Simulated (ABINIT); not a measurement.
**Geometry relaxation of CuAu (part 2 of 3)**

CuAu (2 atoms in the cell); Kohn-Sham DFT of a periodic cell, r2SCAN, JTH PAW PBE v2.0, no spin polarisation (ABINIT 10.8.3); cutoff 843.55 eV, 8×8×8 k-mesh, fermi-dirac of 0.05 eV. The structure derives from a Materials Project entry.

Geometry of the input (Å; fractional positions):
```
1.4431  0.8331  4.2562
-1.4431  0.8331  4.2562
0.0000  -1.6663  4.2562
Au 0.0000  0.0000  0.0000
Cu 0.5000  0.5000  0.5000
```

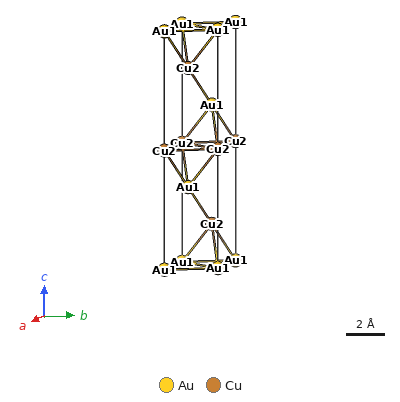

The input geometry (ball-and-stick view of the cell 3 times as large as that of the calculation, set on its symmetry axes, seen slightly off an axis; atoms are numbered from 1 in the order of the input).

## The program's output, continued
```
     iter   Etot(hartree)      deltaE(h)  residm     nres2
 ETOT  1  -177.66917757945    -1.777E+02 5.651E+05 2.184E+01
 ETOT  2  -177.70809785968    -3.892E-02 1.476E+05 1.310E+02
 ETOT  3  -177.65450348311     5.359E-02 2.231E+04 1.496E+00
 ETOT  4  -177.65800826678    -3.505E-03 1.559E+03 4.949E-01
 ETOT  5  -177.65765286080     3.554E-04 9.157E+01 1.335E-01
 ETOT  6  -177.65788525223    -2.324E-04 2.448E+01 6.363E-02
 ETOT  7  -177.65792872739    -4.348E-05 3.658E+00 1.430E-02
 ETOT  8  -177.65793071928    -1.992E-06 9.234E+00 1.769E-03
 ETOT  9  -177.65793177517    -1.056E-06 1.372E+00 2.228E-04
 ETOT 10  -177.65793203049    -2.553E-07 5.234E-01 2.537E-05
 ETOT 11  -177.65793210662    -7.613E-08 1.910E-01 1.902E-05
 ETOT 12  -177.65793210812    -1.498E-09 4.656E-01 5.098E-06
 ETOT 13  -177.65793211236    -4.243E-09 5.015E-02 7.452E-07
 ETOT 14  -177.65793211356    -1.195E-09 8.388E-02 2.441E-07
 ETOT 15  -177.65793211364    -8.475E-11 6.909E-03 2.307E-07
 ETOT 16  -177.65793211378    -1.382E-10 9.179E-03 4.053E-08

 At SCF step   16       nres2   =  4.05E-08 < tolvrs=  1.00E-07 =>converged.

Result for kinetic energy density :

--------------------------------------------------------------------------------
 Total kinetic energy density [Ha/Bohr^3]
)     Maximum=    1.2481E+00  at reduced coord.    0.5000    0.5000    0.5000
)     Minimum=    1.8740E-03  at reduced coord.    0.0000    0.0000    0.0000
   Integrated=    2.0262E+01
--------------------------------------------------------------------------------

 Cartesian components of stress tensor (hartree/bohr^3)
  sigma(1 1)=  4.69120402E-05  sigma(3 2)=  0.00000000E+00
  sigma(2 2)=  4.69120391E-05  sigma(3 1)=  0.00000000E+00
  sigma(3 3)=  1.36051295E-04  sigma(2 1)=  0.00000000E+00

--- !ResultsGS
iteration_state: {dtset: 1, itime: 2, icycle: 1, }
comment   : Summary of ground state results
lattice_vectors:
- [  2.7188311,   1.5697178,   7.9948747, ]
- [ -2.7188311,   1.5697178,   7.9948747, ]
- [  0.0000000,  -3.1394357,   7.9948747, ]
lattice_lengths: [   8.58918,    8.58918,    8.58918, ]
lattice_angles: [ 36.908,  36.908,  36.908, ] # degrees, (23, 13, 12)
lattice_volume:   2.0472305E+02
convergence: {deltae: -1.382E-10, res2:  4.053E-08, residm:  9.179E-03, diffor: null, }
etotal    :  -1.77657932E+02
entropy   :   0.00000000E+00
fermie    :   2.51325511E-01
cartesian_stress_tensor: # hartree/bohr^3
- [  4.69120402E-05,   0.00000000E+00,   0.00000000E+00, ]
- [  0.00000000E+00,   4.69120391E-05,   0.00000000E+00, ]
- [  0.00000000E+00,   0.00000000E+00,   1.36051295E-04, ]
pressure_GPa:  -2.2544E+00
xred      :
- [  0.0000E+00,   0.0000E+00,   0.0000E+00, Au]
- [  5.0000E-01,   5.0000E-01,   5.0000E-01, Cu]
cartesian_forces: # hartree/bohr
- [ -0.00000000E+00,  -0.00000000E+00,  -0.00000000E+00, ]
- [ -0.00000000E+00,  -0.00000000E+00,  -0.00000000E+00, ]
force_length_stats: {min:   0.00000000E+00, max:   0.00000000E+00, mean:   0.00000000E+00, }
...

 Integrated electronic density in atomic spheres:
 ------------------------------------------------
 Atom  Sphere_radius  Integrated_density
    1        2.50870          9.57202947
    2        2.00090         17.32811125

---OUTPUT-----------------------------------------------------------------------

 Cartesian coordinates (xcart) [bohr]
  0.00000000000000E+00  0.00000000000000E+00  0.00000000000000E+00
  0.00000000000000E+00  2.22044604925031E-16  1.19923120856722E+01
 Reduced coordinates (xred)
  0.00000000000000E+00  0.00000000000000E+00  0.00000000000000E+00
  5.00000000000000E-01  5.00000000000000E-01  5.00000000000000E-01
 Cartesian forces (fcart) [Ha/bohr]; max,rms= 0.00000E+00 0.00000E+00 (free atoms)
 -0.00000000000000E+00 -0.00000000000000E+00 -0.00000000000000E+00
 -0.00000000000000E+00 -0.00000000000000E+00 -0.00000000000000E+00
 Gradient of E wrt nuclear positions in reduced coordinates (gred)
  0.00000000000000E+00  0.00000000000000E+00 -0.00000000000000E+00
  0.00000000000000E+00  0.00000000000000E+00 -0.00000000000000E+00
 Scale of Primitive Cell (acell) [bohr]
  8.58918379897852E+00  8.58918379897852E+00  8.58918379898782E+00
 Real space primitive translations (rprimd) [bohr]
  2.71883106549788E+00  1.56971784756328E+00  7.99487472378149E+00
 -2.71883106549788E+00  1.56971784756328E+00  7.99487472378149E+00
  0.00000000000000E+00 -3.13943569512656E+00  7.99487472378149E+00
 Unitary Cell Volume (ucvol) [Bohr^3]=  2.04723045254288E+02
 Angles (23,13,12)= [degrees]
  3.69077667527856E+01  3.69077667527856E+01  3.69077667524964E+01
 Lengths [Bohr]
  8.58918379897852E+00  8.58918379897852E+00  8.58918379898782E+00
 Stress tensor in cartesian coordinates (strten) [Ha/bohr^3]
  4.69120402403073E-05  0.00000000000000E+00  0.00000000000000E+00
  0.00000000000000E+00  4.69120391191347E-05  0.00000000000000E+00
  0.00000000000000E+00  0.00000000000000E+00  1.36051295010986E-04
 Total energy (etotal) [Ha]= -1.77657932113781E+02

 Difference of energy with previous step (new-old):
           Absolute (Ha)=-3.02214E-04
           Relative     =-1.70110E-06

--- Iteration: ( 3/60) Internal Cycle: (1/1)
--------------------------------------------------------------------------------

---SELF-CONSISTENT-FIELD CONVERGENCE--------------------------------------------

--- !BeginCycle
iteration_state: {dtset: 1, itime: 3, icycle: 1, }
solver: {iscf: 17, nstep: 100, nline: 4, wfoptalg: 10, }
tolerances: {tolvrs: 1.00E-07, }
...

     iter   Etot(hartree)      deltaE(h)  residm     nres2
 ETOT  1  -177.68306166779    -1.777E+02 1.661E+03 4.500E+01
 ETOT  2  -177.75545891480    -7.240E-02 1.326E+02 2.763E+02
 ETOT  3  -177.65245604171     1.030E-01 4.139E+01 5.030E+00
 ETOT  4  -177.65797760597    -5.522E-03 3.835E+01 1.129E+00
 ETOT  5  -177.65753474691     4.429E-04 3.565E-01 3.045E-01
 ETOT  6  -177.65806703438    -5.323E-04 8.538E-03 1.883E-01
 ETOT  7  -177.65810695566    -3.992E-05 1.323E-03 2.337E-02
 ETOT  8  -177.65811831153    -1.136E-05 1.509E-03 1.236E-02
 ETOT  9  -177.65812026856    -1.957E-06 1.188E-04 4.934E-04
 ETOT 10  -177.65812288328    -2.615E-06 4.802E-04 5.089E-04
 ETOT 11  -177.65812272530     1.580E-07 7.470E-05 4.309E-04
 ETOT 12  -177.65812273979    -1.448E-08 1.400E-04 3.186E-04
 ETOT 13  -177.65812296026    -2.205E-07 5.747E-05 1.407E-04
 ETOT 14  -177.65812301379    -5.352E-08 1.147E-04 7.523E-05
 ETOT 15  -177.65812300567     8.119E-09 4.639E-05 2.158E-05
 ETOT 16  -177.65812300947    -3.808E-09 1.111E-04 2.725E-05
 ETOT 17  -177.65812301071    -1.231E-09 3.746E-05 1.807E-05
 ETOT 18  -177.65812300713     3.581E-09 1.039E-04 8.352E-06
 ETOT 19  -177.65812301166    -4.530E-09 2.990E-05 2.218E-06
 ETOT 20  -177.65812301199    -3.382E-10 9.770E-05 1.455E-07
 ETOT 21  -177.65812301205    -5.406E-11 2.485E-05 1.960E-07
 ETOT 22  -177.65812301208    -3.308E-11 9.064E-05 1.653E-07
 ETOT 23  -177.65812301207     6.111E-12 2.249E-05 2.011E-07
 ETOT 24  -177.65812301198     9.794E-11 8.329E-05 2.122E-07
 ETOT 25  -177.65812301205    -7.307E-11 2.019E-05 1.397E-08

 At SCF step   25       nres2   =  1.40E-08 < tolvrs=  1.00E-07 =>converged.

Result for kinetic energy density :

--------------------------------------------------------------------------------
 Total kinetic energy density [Ha/Bohr^3]
)     Maximum=    1.2481E+00  at reduced coord.    0.5000    0.5000    0.5000
)     Minimum=    1.9398E-03  at reduced coord.    0.0000    0.0000    0.0000
   Integrated=    2.0286E+01
--------------------------------------------------------------------------------

 Cartesian components of stress tensor (hartree/bohr^3)
  sigma(1 1)= -3.66737780E-05  sigma(3 2)=  0.00000000E+00
  sigma(2 2)= -3.66737792E-05  sigma(3 1)=  0.00000000E+00
  sigma(3 3)=  2.33201979E-05  sigma(2 1)=  0.00000000E+00

--- !ResultsGS
iteration_state: {dtset: 1, itime: 3, icycle: 1, }
comment   : Summary of ground state results
lattice_vectors:
- [  2.7087378,   1.5638905,   7.9098777, ]
- [ -2.7087378,   1.5638905,   7.9098777, ]
- [  0.0000000,  -3.1277810,   7.9098777, ]
lattice_lengths: [   8.50583,    8.50583,    8.50583, ]
lattice_angles: [ 37.139,  37.139,  37.139, ] # degrees, (23, 13, 12)
lattice_volume:   2.0104549E+02
convergence: {deltae: -7.307E-11, res2:  1.397E-08, residm:  2.019E-05, diffor: null, }
etotal    :  -1.77658123E+02
entropy   :   0.00000000E+00
fermie    :   2.59734106E-01
cartesian_stress_tensor: # hartree/bohr^3
- [ -3.66737780E-05,   0.00000000E+00,   0.00000000E+00, ]
- [  0.00000000E+00,  -3.66737792E-05,   0.00000000E+00, ]
- [  0.00000000E+00,   0.00000000E+00,   2.33201979E-05, ]
pressure_GPa:   4.9062E-01
xred      :
- [  0.0000E+00,   0.0000E+00,   0.0000E+00, Au]
- [  5.0000E-01,   5.0000E-01,   5.0000E-01, Cu]
cartesian_forces: # hartree/bohr
- [ -0.00000000E+00,  -0.00000000E+00,  -0.00000000E+00, ]
- [ -0.00000000E+00,  -0.00000000E+00,  -0.00000000E+00, ]
force_length_stats: {min:   0.00000000E+00, max:   0.00000000E+00, mean:   0.00000000E+00, }
...

 Integrated electronic density in atomic spheres:
 ------------------------------------------------
 Atom  Sphere_radius  Integrated_density
    1        2.50870          9.59267627
    2        2.00090         17.33924670

---OUTPUT-----------------------------------------------------------------------

 Cartesian coordinates (xcart) [bohr]
  0.00000000000000E+00  0.00000000000000E+00  0.00000000000000E+00
  0.00000000000000E+00  0.00000000000000E+00  1.18648165741598E+01
 Reduced coordinates (xred)
  0.00000000000000E+00  0.00000000000000E+00  0.00000000000000E+00
  5.00000000000000E-01  5.00000000000000E-01  5.00000000000000E-01
 Cartesian forces (fcart) [Ha/bohr]; max,rms= 0.00000E+00 0.00000E+00 (free atoms)
 -0.00000000000000E+00 -0.00000000000000E+00 -0.00000000000000E+00
 -0.00000000000000E+00 -0.00000000000000E+00 -0.00000000000000E+00
 Gradient of E wrt nuclear positions in reduced coordinates (gred)
  0.00000000000000E+00  0.00000000000000E+00 -0.00000000000000E+00
  0.00000000000000E+00  0.00000000000000E+00 -0.00000000000000E+00
 Scale of Primitive Cell (acell) [bohr]
  8.50583209693043E+00  8.50583209693043E+00  8.50583209693976E+00
 Real space primitive translations (rprimd) [bohr]
  2.70873783024874E+00  1.56389051547513E+00  7.90987771610650E+00
 -2.70873783024874E+00  1.56389051547513E+00  7.90987771610650E+00
  0.00000000000000E+00 -3.12778103095026E+00  7.90987771610650E+00
 Unitary Cell Volume (ucvol) [Bohr^3]=  2.01045491709855E+02
 Angles (23,13,12)= [degrees]
  3.71392168271069E+01  3.71392168271069E+01  3.71392168268161E+01
 Lengths [Bohr]
  8.50583209693043E+00  8.50583209693043E+00  8.50583209693976E+00
 Stress tensor in cartesian coordinates (strten) [Ha/bohr^3]
 -3.66737780054111E-05  0.00000000000000E+00  0.00000000000000E+00
  0.00000000000000E+00 -3.66737791660868E-05  0.00000000000000E+00
  0.00000000000000E+00  0.00000000000000E+00  2.33201979105702E-05
 Total energy (etotal) [Ha]= -1.77658123012050E+02

 Difference of energy with previous step (new-old):
           Absolute (Ha)=-1.90898E-04
           Relative     =-1.07453E-06

--- Iteration: ( 4/60) Internal Cycle: (1/1)
--------------------------------------------------------------------------------

---SELF-CONSISTENT-FIELD CONVERGENCE--------------------------------------------

--- !BeginCycle
iteration_state: {dtset: 1, itime: 4, icycle: 1, }
solver: {iscf: 17, nstep: 100, nline: 4, wfoptalg: 10, }
tolerances: {tolvrs: 1.00E-07, }
...

     iter   Etot(hartree)      deltaE(h)  residm     nres2
 ETOT  1  -177.65816280952    -1.777E+02 1.799E+01 1.323E-01
 ETOT  2  -177.65831427537    -1.515E-04 2.800E-03 3.577E-01
 ETOT  3  -177.65812645992     1.878E-04 2.700E-02 1.172E-02
 ETOT  4  -177.65813982034    -1.336E-05 4.933E-03 2.105E-03
 ETOT  5  -177.65813872175     1.099E-06 4.804E-04 4.105E-04
 ETOT  6  -177.65813973033    -1.009E-06 2.145E-05 1.989E-04
 ETOT  7  -177.65813975799    -2.766E-08 1.386E-05 2.285E-05
 ETOT  8  -177.65813976651    -8.524E-09 1.914E-05 2.639E-06
 ETOT  9  -177.65813977059    -4.073E-09 9.766E-06 1.223E-07
 ETOT 10  -177.65813977122    -6.277E-10 1.625E-05 1.236E-08

 At SCF step   10       nres2   =  1.24E-08 < tolvrs=  1.00E-07 =>converged.

Result for kinetic energy density :

--------------------------------------------------------------------------------
 Total kinetic energy density [Ha/Bohr^3]
)     Maximum=    1.2481E+00  at reduced coord.    0.5000    0.5000    0.5000
)     Minimum=    1.9360E-03  at reduced coord.    0.0000    0.0000    0.0000
   Integrated=    2.0284E+01
--------------------------------------------------------------------------------

 Cartesian components of stress tensor (hartree/bohr^3)
  sigma(1 1)= -3.19422392E-05  sigma(3 2)=  0.00000000E+00
  sigma(2 2)= -3.19422403E-05  sigma(3 1)=  0.00000000E+00
  sigma(3 3)=  2.17832004E-05  sigma(2 1)=  0.00000000E+00

--- !ResultsGS
iteration_state: {dtset: 1, itime: 4, icycle: 1, }
comment   : Summary of ground state results
lattice_vectors:
- [  2.7111074,   1.5652586,   7.9013808, ]
- [ -2.7111074,   1.5652586,   7.9013808, ]
- [  0.0000000,  -3.1305172,   7.9013808, ]
lattice_lengths: [   8.49894,    8.49894,    8.49894, ]
lattice_angles: [ 37.204,  37.204,  37.204, ] # degrees, (23, 13, 12)
lattice_volume:   2.0118105E+02
convergence: {deltae: -6.277E-10, res2:  1.236E-08, residm:  1.625E-05, diffor: null, }
etotal    :  -1.77658140E+02
entropy   :   0.00000000E+00
fermie    :   2.59344060E-01
cartesian_stress_tensor: # hartree/bohr^3
- [ -3.19422392E-05,   0.00000000E+00,   0.00000000E+00, ]
- [  0.00000000E+00,  -3.19422403E-05,   0.00000000E+00, ]
- [  0.00000000E+00,   0.00000000E+00,   2.17832004E-05, ]
pressure_GPa:   4.1289E-01
xred      :
- [  0.0000E+00,   0.0000E+00,   0.0000E+00, Au]
- [  5.0000E-01,   5.0000E-01,   5.0000E-01, Cu]
cartesian_forces: # hartree/bohr
- [ -0.00000000E+00,  -0.00000000E+00,  -0.00000000E+00, ]
- [ -0.00000000E+00,  -0.00000000E+00,  -0.00000000E+00, ]
force_length_stats: {min:   0.00000000E+00, max:   0.00000000E+00, mean:   0.00000000E+00, }
...

 Integrated electronic density in atomic spheres:
 ------------------------------------------------
 Atom  Sphere_radius  Integrated_density
    1        2.50870          9.59315828
    2        2.00090         17.33870738

---OUTPUT-----------------------------------------------------------------------
```

Run time: the r2SCAN cell relaxation behind this (2 atoms in its input) took 14 min of wall time on 4 MPI ranks of Intel Xeon 6975P-C (Granite Rapids). Launch command: `mpirun --bind-to none -np 4 abinit run.abi > log 2>&1`. The host was shared with other jobs.
